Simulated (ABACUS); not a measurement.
# Run report: Ta2N, single-point calculation at one volume of an equation of state (part 1 of 2)

Ta2N (P-3m1, 3 atoms in the cell), computed with Kohn-Sham DFT of a periodic cell, PBE, PseudoDojo NC SR 0.4.1 PBE standard, no spin polarisation (ABACUS 3.10.1).

The structure derives from a Materials Project entry. It belongs to a series of runs on one base structure; here: volume scaled by 1.02.

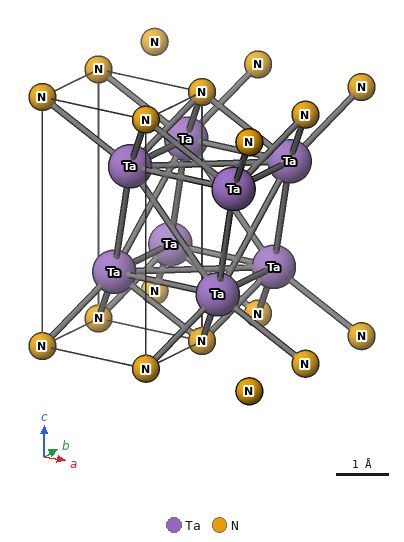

Fig. 1: The input geometry (ball-and-stick view of the cell of the calculation, repeated 2 × 2 × 1, seen slightly off an axis). Near neighbours in the crystal (not all of them lie inside the picture): Ta has 3 N at 2.20 Å and 12 Ta at 3.01 to 3.13 Å; N has 6 Ta at 2.20 Å.

## Results in brief

| quantity | value |
| --- | --- |
| outcome | converged |
| space group (tolerance 0.01 Å) | P-3m1 (164) |
| electrons treated | 31 |
| free energy | −3827.6312 eV |
| Fermi energy | 19.026 eV |
| gap on the k-point mesh | none (metallic) |
| pressure | −5.94 GPa |
| largest force (length of the vector) | 0.020 eV/Å |
| hardware | 4 threads of INTEL XEON PLATINUM @ 2.10GHz (Emerald Rapids), 24 GiB of memory available, shared host |

## Remarks

Points of doubt noted for this run: home made orbitals. Spin–orbit coupling is left out, which matters for Ta. The cell holds an odd number of electrons but the run has no spin polarisation. The cell is under a tension of 5.9 GPa at this level, so it is not at its volume of zero pressure.

## Input
```
INPUT_PARAMETERS
suffix              Ta2N
calculation         scf
basis_type          lcao
pseudo_dir          ./
orbital_dir         ./
symmetry            1
dft_functional      pbe
ecutwfc             100
pseudo_rcut         10
nspin               1
nbands              20
ks_solver           genelpa
smearing_method     fd
smearing_sigma      0.00367493
scf_thr             1e-07
scf_nmax            100
mixing_type         broyden
mixing_beta         0.7
cal_force           1
cal_stress          1
out_mul             1
```

## File STRU
```
ATOMIC_SPECIES
Ta 180.9479 Ta.upf
N 14.0070 N.upf

NUMERICAL_ORBITAL
Ta_confined-atom_7au_3s2p2d1f.orb
N_confined-atom_6au_2s2p1d.orb

LATTICE_CONSTANT
1.8897261246

LATTICE_VECTORS
3.1334770837 0.0000000000 0.0000000000
-1.5667385418 2.7136707566 0.0000000000
0.0000000000 0.0000000000 4.9020925425

ATOMIC_POSITIONS
Direct

Ta
0.0
2
0.3333333333 0.6666666667 0.2547110000 1 1 1
0.6666666667 0.3333333333 0.7452890000 1 1 1

N
0.0
1
0.0000000000 0.0000000000 0.0000000000 1 1 1
```

## File KPT
```
K_POINTS
0
Gamma
10 10 6 0 0 0
```

Launch command:
```bash
OMP_NUM_THREADS=1 mpirun -np 4 abacus > log
```

## Output
```
ABACUS v3.10.1

               Atomic-orbital Based Ab-initio Computation at UStc

 ------------------------------------------------------------------------------------

 READING GENERAL INFORMATION
                           global_out_dir = OUT.Ta2N/
                           global_in_card = INPUT
                               pseudo_dir = ./
                              orbital_dir = ./
                                    DSIZE = 4
                                    GSIZE = 1

 READING UNITCELL INFORMATION
                                    ntype = 2
                  lattice constant (Bohr) = 1.88973
              lattice constant (Angstrom) = 1

 READING ATOM TYPE 1
                               atom label = Ta
                      L=0, number of zeta = 3
                      L=1, number of zeta = 2
                      L=2, number of zeta = 2
                      L=3, number of zeta = 1
             number of atom for this type = 2

 READING ATOM TYPE 2
                               atom label = N
                      L=0, number of zeta = 2
                      L=1, number of zeta = 2
                      L=2, number of zeta = 1
             number of atom for this type = 1

                        TOTAL ATOM NUMBER = 3
DIRECT COORDINATES
    atom                   x                   y                   z     mag                  vx                  vy                  vz
taud_Ta1            0.3333333333        0.6666666667        0.2547110000  0.0000        0.0000000000        0.0000000000        0.0000000000
taud_Ta2            0.6666666667        0.3333333333        0.7452890000  0.0000        0.0000000000        0.0000000000        0.0000000000
taud_N1            0.0000000000        0.0000000000        0.0000000000  0.0000        0.0000000000        0.0000000000        0.0000000000

                          Volume (Bohr^3) = 281.295
                             Volume (A^3) = 41.6835

 Lattice vectors: (Cartesian coordinate: in unit of a_0)
             +3.13348                  +0                  +0
             -1.56674            +2.71367                  +0
                   +0                  +0            +4.90209
 Reciprocal vectors: (Cartesian coordinate: in unit of 2 pi/a_0)
            +0.319134           +0.184252                  -0
                   -0           +0.368505                  -0
                   +0                  -0           +0.203995
 The esolver type has been set to : ksdft_lcao

                PAO radial cut off (Bohr) = 10

 Read in pseudopotential file is Ta.upf
                     pseudopotential type = NC
          exchange-correlation functional = PBE
                 nonlocal core correction = 1
                        valence electrons = 13
                                     lmax = 3
                           number of zeta = 4
                     number of projectors = 8
                           L of projector = 0
                           L of projector = 0
                           L of projector = 1
                           L of projector = 1
                           L of projector = 2
                           L of projector = 2
                           L of projector = 3
                           L of projector = 3
                PAO radial cut off (Bohr) = 10

 Read in pseudopotential file is N.upf
                     pseudopotential type = NC
          exchange-correlation functional = PBE
                 nonlocal core correction = 1
                        valence electrons = 5
                                     lmax = 1
                           number of zeta = 2
                     number of projectors = 4
                           L of projector = 0
                           L of projector = 0
                           L of projector = 1
                           L of projector = 1
     initial pseudo atomic orbital number = 24

 SETUP THE ELECTRONS NUMBER
            electron number of element Ta = 13
      total electron number of element Ta = 26
             electron number of element N = 5
       total electron number of element N = 5
            AUTOSET number of electrons:  = 31
                           occupied bands = 16
                                   NLOCAL = 65
                                   NBANDS = 20
                                   NBANDS = 20
                                   NLOCAL = 65

%%%%%%%%%%%%%%%%%%%%%%%%%%%%%%%%%%%%%%%%%%%%%%%%%%%%%%%%%%%%%%%%%%%%%%%%%%%%%%%%%%%%%%%%%%%%%%%%%%%%%%%%%%
 Warning: the number of valence electrons in pseudopotential > 5 for Ta: [Xe] 4f14 5d3 6s2
 Pseudopotentials with additional electrons can yield (more) accurate outcomes, but may be less efficient.
 If you're confident that your chosen pseudopotential is appropriate, you can safely ignore this warning.
%%%%%%%%%%%%%%%%%%%%%%%%%%%%%%%%%%%%%%%%%%%%%%%%%%%%%%%%%%%%%%%%%%%%%%%%%%%%%%%%%%%%%%%%%%%%%%%%%%%%%%%%%%

 SETUP THE PLANE WAVE BASIS
 energy cutoff for charge/potential (unit:Ry) = 400
            fft grid for charge/potential = [ 40, 40, 60 ]
                        fft grid division = [ 5, 5, 3 ]
        big fft grid for charge/potential = [ 8, 8, 20 ]
                                     nbxx = 320
                                     nrxx = 24000

 SETUP PLANE WAVES FOR CHARGE/POTENTIAL
                    number of plane waves = 37817
                         number of sticks = 955

 PARALLEL PW FOR CHARGE/POTENTIAL
     PROC   COLUMNS(POT)             PW
        1            239           9457
        2            239           9457
        3            238           9448
        4            239           9455
 --------------- sum -------------------
        4            955          37817
                            number of |g| = 1612
                                  max |g| = 36.1756
                                  min |g| = 0.135796

----------- Double Check Mixing Parameters Begin ------------
mixing_type: broyden
mixing_beta: 0.7
mixing_gg0: 1
mixing_gg0_min: 0.1
mixing_ndim: 8
----------- Double Check Mixing Parameters End ------------

 LATTICE VECTORS: (CARTESIAN COORDINATE: IN UNIT OF A0)
             +3.13348                  +0                  +0
             -1.56674            +2.71367                  +0
                   +0                  +0            +4.90209
                       right hand lattice = 1
                                   NORM_A = 3.13348
                                   NORM_B = 3.13348
                                   NORM_C = 4.90209
                           ALPHA (DEGREE) = 90
                           BETA  (DEGREE) = 90
                           GAMMA (DEGREE) = 120

 The lattice vectors have been changed (STRU_SIMPLE.cif)

(for optimal symmetric configuration:)
                             BRAVAIS TYPE = 4
                     BRAVAIS LATTICE NAME = 04. Hexagonal cell
                                    ibrav = 4
                                    IBRAV = 4
                                  BRAVAIS = HEXAGONAL CELL
                       LATTICE CONSTANT A = 3.13348
                                C/A RATIO = 1.56443
Original cell was already a primitive cell.
                        ROTATION MATRICES = 24
              PURE POINT GROUP OPERATIONS = 12
                   SPACE GROUP OPERATIONS = 12
                                       C2 = 3
                                       C3 = 2
                                       C4 = 0
                                       C6 = 0
                                       S1 = 3
                                       S3 = 0
                                       S4 = 0
                                       S6 = 2
                              POINT GROUP = D_3d
                                       C2 = 3
                                       C3 = 2
                                       C4 = 0
                                       C6 = 0
                                       S1 = 3
                                       S3 = 0
                                       S4 = 0
                                       S6 = 2
               POINT GROUP IN SPACE GROUP = D_3d

 SETUP K-POINTS
                                    nspin = 1
                   Input type of k points = Monkhorst-Pack(Gamma)
                                   nkstot = 600
                       right hand lattice = 1
(for reciprocal lattice: )
                             BRAVAIS TYPE = 4
                     BRAVAIS LATTICE NAME = 04. Hexagonal cell
                                    ibrav = 4
                       right hand lattice = 1
(for k-lattice: )
                             BRAVAIS TYPE = 4
                     BRAVAIS LATTICE NAME = 04. Hexagonal cell
                                    ibrav = 4
                       right hand lattice = 1
                        ROTATION MATRICES = 24
                               nkstot_ibz = 72
K-POINTS REDUCTION ACCORDING TO SYMMETRY
     IBZ    DIRECT_X    DIRECT_Y    DIRECT_Z  WEIGHT  ibz2bz
       1  0.00000000  0.00000000  0.00000000  0.0017       0
       2 -0.10000000  0.10000000  0.00000000  0.0100       1
       3 -0.20000000  0.20000000  0.00000000  0.0100       2
       4 -0.30000000  0.30000000  0.00000000  0.0100       3
       5 -0.40000000  0.40000000  0.00000000  0.0100       4
       6  0.50000000  0.50000000  0.00000000  0.0050       5
       7 -0.10000000  0.20000000  0.00000000  0.0100      11
       8 -0.20000000  0.30000000  0.00000000  0.0200      12
       9 -0.30000000  0.40000000  0.00000000  0.0200      13
      10  0.50000000  0.40000000  0.00000000  0.0200      14
      11 -0.20000000  0.40000000  0.00000000  0.0100      22
      12  0.50000000  0.30000000  0.00000000  0.0200      23
      13  0.40000000  0.40000000  0.00000000  0.0100      24
      14  0.40000000  0.30000000  0.00000000  0.0100      33
      15  0.00000000  0.00000000  0.16666667  0.0033     100
      16 -0.10000000  0.10000000  0.16666667  0.0100     101
      17 -0.20000000  0.20000000  0.16666667  0.0100     102
      18 -0.30000000  0.30000000  0.16666667  0.0100     103
      19 -0.40000000  0.40000000  0.16666667  0.0100     104
      20  0.50000000  0.50000000  0.16666667  0.0100     105
      21  0.40000000 -0.40000000  0.16666667  0.0100     106
      22  0.30000000 -0.30000000  0.16666667  0.0100     107
      23  0.20000000 -0.20000000  0.16666667  0.0100     108
      24  0.10000000 -0.10000000  0.16666667  0.0100     109
      25 -0.10000000  0.20000000  0.16666667  0.0200     111
      26 -0.20000000  0.30000000  0.16666667  0.0200     112
      27 -0.30000000  0.40000000  0.16666667  0.0200     113
      28  0.50000000  0.40000000  0.16666667  0.0200     114
      29  0.40000000  0.50000000  0.16666667  0.0200     115
      30  0.40000000 -0.30000000  0.16666667  0.0200     116
[... 42 further k points ...]

                               nkstot now = 72
[... K-POINTS DIRECT COORDINATES: 72 rows ...]

           k-point number in this process = 72
       minimum distributed K point number = 72
[... stars of the k points ...]

[... K-POINTS CARTESIAN COORDINATES: 72 rows ...]

[... K-POINTS DIRECT COORDINATES: 72 rows ...]

 SETUP PLANE WAVES FOR WAVE FUNCTIONS
     energy cutoff for wavefunc (unit:Ry) = 100
              fft grid for wave functions = [ 40, 40, 60 ]
                    number of plane waves = 6573
                         number of sticks = 301

 PARALLEL PW FOR WAVE FUNCTIONS
     PROC   COLUMNS(POT)             PW
        1             75           1643
        2             75           1643
        3             76           1646
        4             75           1641
 --------------- sum -------------------
        4            301           6573

 SET NONLOCAL PSEUDOPOTENTIAL PROJECTORS
 SET NONLOCAL PSEUDOPOTENTIAL PROJECTORS
 max number of nonlocal projetors among all species is 8

 -------------------------------------------
 SELF-CONSISTENT
 -------------------------------------------

 SETUP SEARCHING RADIUS FOR PROGRAM TO SEARCH ADJACENT ATOMS
                  longest orb rcut (Bohr) = 7
   longest nonlocal projector rcut (Bohr) = 2.3
                     search radius (Bohr) = 18.6
              searching radius is (Bohr)) = 18.6
         searching radius unit is (Bohr)) = 1.89
                         PeriodicBoundary = 1
                        Radius(unit:lat0) = 9.84
                                   glayer = [ 5, 5, 4 ]
                             glayer_minus = [ 4, 4, 3 ]

Find the coordinate range of the input atom(unit:lat0).
                                  min_tau = [ -18.8, -10.9, -14.7 ]
                                  max_tau = [ 20.4, 12.7, 18.4 ]
                                BoxNumber = [ 9, 9, 7 ]

 SETUP EXTENDED REAL SPACE GRID FOR GRID INTEGRATION
                          real space grid = [ 40, 40, 60 ]
                 big cell numbers in grid = [ 8, 8, 20 ]
             meshcell numbers in big cell = [ 5, 5, 3 ]
                        extended fft grid = [ 11, 11, 16 ]
                dimension of extened grid = [ 31, 31, 53 ]
                            UnitCellTotal = 75
              Atom number in sub-FFT-grid = 3
    Local orbitals number in sub-FFT-grid = 65
                                ParaV.nnr = 57655
                                 init_chg = atomic

 LCAO ALGORITHM --------------- ION=   1  ELEC=   1--------------------------------

 Density error is 0.0888113025874
----------------------------------------------------------
     Energy           Rydberg                 eV
```
